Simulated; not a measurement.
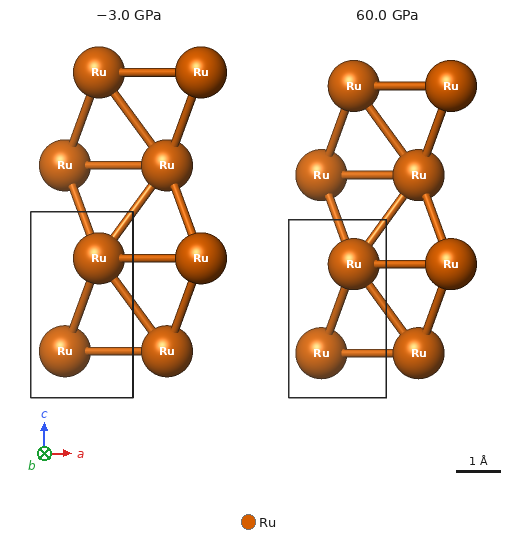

Solid Ru (set up in P6_3/mmc), relaxed (cell and atoms) at several target pressures. The picture shows the first and the last member. Style: ball-and-stick. Shown: the cell of the calculation, repeated 2 × 1 × 2 with one cell outlined, along the b axis.

Computed with an electronic-structure code: DFT r2SCAN, scalar-relativistic, plane waves, PAW. Settings: plane-wave cutoff 500 eV; k-point mesh 18 × 18 × 10; occupations gaussian; smearing width 0.1 eV; no spin polarisation; cell and atoms relaxed; force threshold 0.008 eV/Å.

```
pressure (GPa)  volume (Å³/atom)  a (Å)  c (Å)
          −3.0            13.613  2.711  4.278
           0.0            13.490  2.702  4.266
           3.0            13.372  2.694  4.255
           8.0            13.190  2.681  4.237
          15.0                 ?      ?      ?
          30.0            12.523  2.633  4.171
          60.0            11.843  2.583  4.099
```

### Fill in the missing row.

Murnaghan's form V = V₀(1 + B′P/B₀)^(−1/B′), with V₀ = 13.490 Å³ from the row at zero pressure, fits the other rows with B₀ = 339 GPa and B′ = 4.50 (largest miss 0.001 Å³). At 15.0 GPa it gives 13.490 × (1 + 4.50 × 15.0/339)^(−1/4.50) = 12.956 Å³ per atom. The calculation gives 12.957 Å³/atom (a = 2.665 Å, c = 4.214 Å). The estimate is 0.001 Å³/atom too low. From the first member to the last: Ru–Ru 2.711 → 2.583 Å, Ru–Ru 2.650 → 2.535 Å.

The whole series:

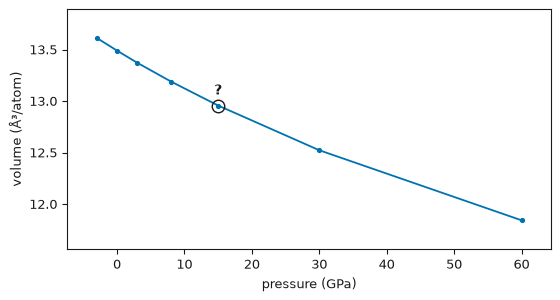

Whether another phase lies lower wasn't checked.

Time and hardware: 7 of the runs behind this (inputs of 2 atoms) needed 39 to 57 s of wall time each (median 42 s), on one thread of Arm Neoverse V2. For example: r2SCAN cell relaxation, 53 s. Launch command: `dft run input.yaml --threads 1 --pin off --max-ram 2560MiB --backend cpu --events-out ev --progress --plain --runs-dir out`. The hosts were shared, and the program was a development build.
